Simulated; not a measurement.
Geometry relaxation, with input and output: WN2 (part 2 of 2)

The same run, continued: WN2 (R-3m, 3 atoms in the cell); DFT PBE+D3(BJ), scalar-relativistic, plane waves, PAW, no spin polarisation; cutoff 520 eV, 18×18×18 k-mesh, Gaussian smearing of 0.1 eV. The structure derives from an entry of the Crystallography Open Database.

Geometry of the input (Å; fractional positions):
```
1.5042  0.8685  4.6801
-1.5042  0.8685  4.6801
0.0000  -1.7370  4.6801
W  0.0000  0.0000  0.0000
N  0.2594  0.2594  0.2594
N  0.7406  0.7406  0.7406
```

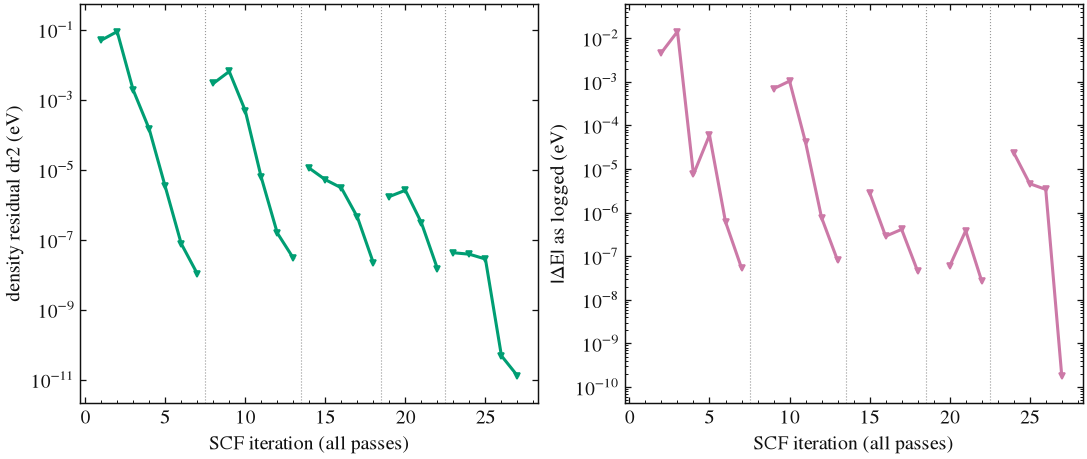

Fig. 1: Convergence of the self-consistent field: density residual dr2 and size of the energy change against the SCF iteration. The dotted lines part the SCF passes of the relaxation: geometry steps, rejected trials and re-solves on a re-selected basis. The 5 passes take 4 to 7 iterations each, 27 in all.

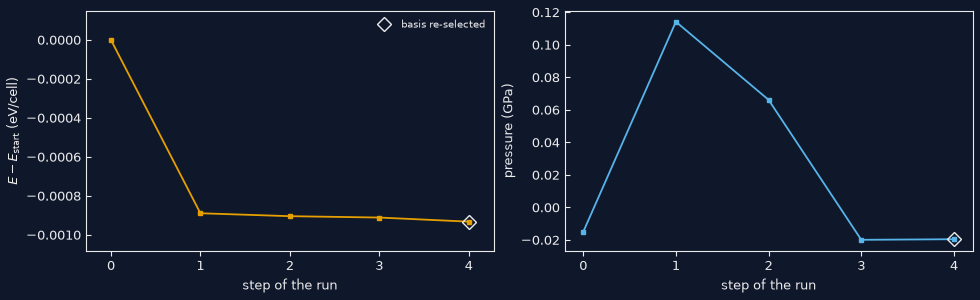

Fig. 2: Progress of the relaxation, step by step (the first geometry is step 0 here and step 1 in the log).

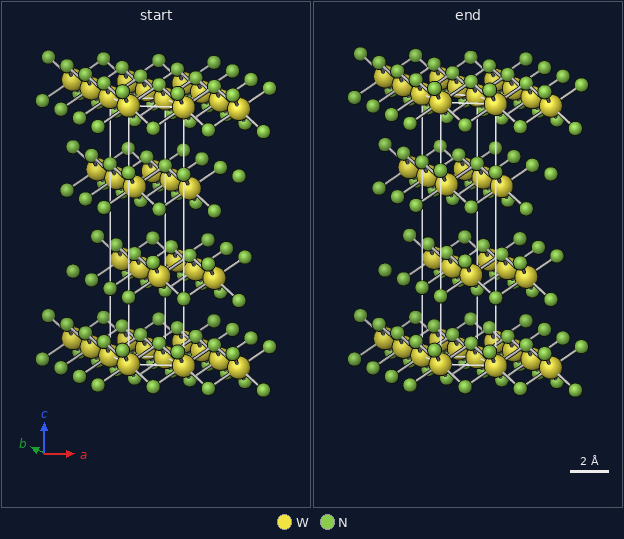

Fig. 3: Before (left) and after (right) the relaxation, at one scale (ball-and-stick view of the cell 3 times as large as that of the calculation, set on its symmetry axes, repeated 2 × 3 × 1, with bonded neighbours outside it, seen slightly off an axis). Over 3 geometry steps the energy falls by 0.9 meV per cell of the calculation. The largest force component goes from 0.013 to 0.0012 eV/Å. The pressure goes from −0.02 to −0.02 GPa. The largest moves relative to the cell, 0.011 Å, are those of N2 and N3. W stays in place. Cell: a 3.009 → 3.006 Å (−0.1 %), b 3.008 → 3.006 Å (−0.1 %), c 14.040 → 14.217 Å (+1.3 %). Volume +1.1 %. The space group stays R-3m (No. 166). A last SCF at the same geometry on a re-selected plane-wave basis shifts the energy by next to nothing (0.0 meV per cell of the calculation). (Atoms are counted from 1 in the order of the input.)

```
basis re-selected at this cell: Δ(F+E_penalty+E_count) = -2.141e-5 eV, ΔP = +0.000 GPa vs the last step (what re-selecting the basis moved, of the pressure what is left beyond the Pulay correction that the steps carried, after the strain that the cell walked since its last selection, with what the two solves' SCF thresholds leave and, on support functions, any second-order correction that the steps lacked; it is no measure of the basis error at this ecutwfc). This SCF's stress stands 2.37e-2 GPa from its target on what of the cell is left free (relax.cell.stress_tol is 5.00e-2 GPa) and its largest allowed force component is 1.21e-3 eV/Å (relax.f_tol is 5.00e-3 eV/Å): within both
SCF converged after 5 iterations
Free energy (F): -11153.162336 eV
Harris-Foulkes:  -11153.162336 eV  (|F-HF|=9.82e-11)
Internal energy: -11153.161703 eV  (E = F + TS)
E sigma→0 (E₀):  -11153.162020 eV
Entropy (-TS):   -0.000633 eV (-0.211 meV/atom)
Fermi energy:    11.496036 eV
--- Per-component energies (eV) ---
  E_band       = -214.365128
  E_kinetic    = 707.283493
  E_local      = -1740.509008  (includes V_loc(G=0)·N_el)
  E_nonlocal   = 89.966192
  E_hartree    = 639.764740
  E_xc         = -385.688071
  E_vxc        = -389.451570  (∫ρ·V_xc dr)
  E_paw        = -8815.387541  (= ΣΔE_a)
  E_vpaw       = -161.183772  (= ΣTr[D̂ρ^β])
  E_aug_tail   = -0.000016  (compensation charges beyond the density's cutoff)
  E_ewald      = -1647.825388
  E_disp       = -0.766105  (pairwise vdW)
  E_smearing   = -0.000633  (= −TS)
  E_closure    = 0.000000  (closes the sum)
  Σ components = -11153.162336   (vs F -11153.162336, Δ=0.00e0)
--- Forces (eV/Å), atoms counted from 1 ---
  atom   1  W      0.00000000     0.00000000    -0.00000000
  atom   2  N     -0.00000000     0.00000000     0.00120736
  atom   3  N      0.00000000    -0.00000000    -0.00120736
  max |Σ_I F_I| component: 3.70e-17 eV/Å
--- Stress (GPa, compression-positive) ---
       -0.023700       0.000000      -0.000000
        0.000000      -0.023700       0.000000
       -0.000000       0.000000      -0.011162
  P = ⅓ Tr σ = -0.0195 GPa (-0.195 kbar)
--- Band table (eV; the first three rows and the last of 580) ---
  k-point 0: bands = ["-63.8294", "-28.0216", "-27.8247", "-27.8247", "-5.1083", "-1.3331", "4.9768", "5.4128", "5.4128", "11.0807", "11.1208", "11.1208", "11.5332", "11.5332", "14.7515", "18.9579"]
  k-point 1: bands = ["-63.8282", "-28.0182", "-27.8456", "-27.8292", "-5.0334", "-1.4027", "5.0429", "5.4469", "5.4697", "10.5234", "10.6784", "11.1183", "11.9737", "12.0014", "14.7638", "19.0032"]
  k-point 2: bands = ["-63.8248", "-28.0082", "-27.9053", "-27.8422", "-4.8167", "-1.5924", "5.2060", "5.5728", "5.6320", "9.6708", "10.1420", "11.1940", "12.4037", "12.6103", "14.7972", "18.5444"]
  k-point 579: bands = ["-63.8294", "-28.0229", "-27.8247", "-27.8247", "-4.9340", "-1.7539", "5.4381", "5.4381", "6.2211", "9.2531", "11.0285", "11.0285", "11.5570", "11.5570", "14.8123", "19.3583"]
--- Relaxed structure (4 steps of the walk, 4 accepted, 1 SCFs on fresh bases) ---
  F+E_penalty+E_count = -11153.16233647 eV   max|allowed force component| = 1.207e-3 eV/Å   (the final SCF, on the basis selected at the relaxed cell)
  cell:  # Å, volume = 37.0918 Å³
    - [1.5031264450711537, 0.8678304576878756, 4.739110169790274]
    - [-1.5031264450711537, 0.8678304576878756, 4.739110169790274]
    - [2.055933124968567e-18, -1.7356609153757512, 4.739110169790274]
  atoms:
    - { symbol: W, position: [-5.14809128389246e-21, -5.1480912838927346e-21, -5.148091283892693e-21] }
    - { symbol: N, position: [0.2601506799870717, 0.2601506799870717, 0.2601506799870717] }
    - { symbol: N, position: [0.7398493200129286, 0.7398493200129286, 0.7398493200129286] }
```

### Trajectory as extended XYZ (Å, eV, eV/Å), 5 frames, from step=1 to step=5
```
3
Lattice="1.5043 0.8685 4.6801 -1.5043 0.8685 4.6801 0.0000 -1.7370 4.6801" Properties=species:S:1:pos:R:3:forces:R:3 step=1 energy=-11153.16140 pressure_GPa=-0.02
W     0.0000    0.0000    0.0000    0.0000   0.0000   0.0000
N     0.0000    0.0000    3.6414    0.0000   0.0000   0.0129
N     0.0000    0.0000   10.3988    0.0000   0.0000  -0.0129
3
Lattice="1.5033 0.8679 4.7379 -1.5033 0.8679 4.7379 0.0000 -1.7358 4.7379" Properties=species:S:1:pos:R:3:forces:R:3 step=2 energy=-11153.16229 pressure_GPa=0.11
W     0.0000    0.0000    0.0000    0.0000   0.0000   0.0000
N     0.0000    0.0000    3.6985    0.0000   0.0000  -0.0218
N     0.0000    0.0000   10.5150    0.0000   0.0000   0.0218
3
Lattice="1.5027 0.8676 4.7388 -1.5027 0.8676 4.7388 0.0000 -1.7352 4.7388" Properties=species:S:1:pos:R:3:forces:R:3 step=3 energy=-11153.16231 pressure_GPa=0.07
W     0.0000    0.0000    0.0000    0.0000   0.0000   0.0000
N     0.0000    0.0000    3.6978    0.0000   0.0000   0.0045
N     0.0000    0.0000   10.5186    0.0000   0.0000  -0.0045
3
Lattice="1.5031 0.8678 4.7391 -1.5031 0.8678 4.7391 0.0000 -1.7357 4.7391" Properties=species:S:1:pos:R:3:forces:R:3 step=4 energy=-11153.16231 pressure_GPa=-0.02
W     0.0000    0.0000    0.0000    0.0000   0.0000   0.0000
N     0.0000    0.0000    3.6986    0.0000   0.0000   0.0012
N     0.0000    0.0000   10.5187    0.0000   0.0000  -0.0012
3
Lattice="1.5031 0.8678 4.7391 -1.5031 0.8678 4.7391 0.0000 -1.7357 4.7391" Properties=species:S:1:pos:R:3:forces:R:3 step=5 energy=-11153.16234 pressure_GPa=-0.02
W     0.0000    0.0000    0.0000    0.0000   0.0000   0.0000
N     0.0000    0.0000    3.6986    0.0000   0.0000   0.0012
N     0.0000    0.0000   10.5187    0.0000   0.0000  -0.0012
```

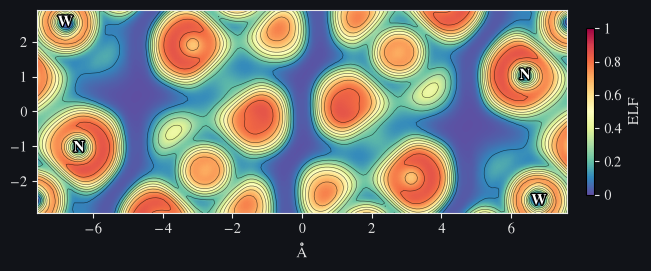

Fig. 4: Electron localisation function on the (111) plane of the conventional cell. The section cuts through W and N sites. The strong features right at W lie inside the PAW spheres (semicore, d or f shells) and say nothing about bonding. In a PAW calculation such maps are meaningful between the atoms, not at the nuclei.

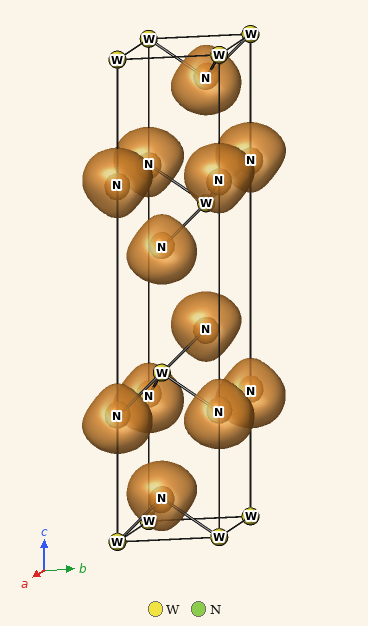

Fig. 5: Isosurface of the electron localisation function at 0.6 (orange), seen slightly off an axis. Only the valence region is drawn (cores and ρ < 0.01 e/Å³ removed). Sticks mark near contacts. The outline is the cell set on symmetry axes. Profiles from the grid: W–N (2.02 Å): the ELF peaks at about 0.80 in the valence shell of N, 0.6 Å from its nucleus, and drops to about 0.25 between the two atoms.

Run time: the PBE+D3(BJ) cell relaxation behind this (3 atoms in its input) needed 49 s of wall time on one thread of AMD EPYC 9R45 (Zen 5), with a peak memory of 0.73 GiB. Command: `dft run input.yaml --threads 1 --pin off --max-ram 2048MiB --backend cpu --events-out ev --progress --plain --runs-dir out`. The host was shared with other jobs. The program was a development build.
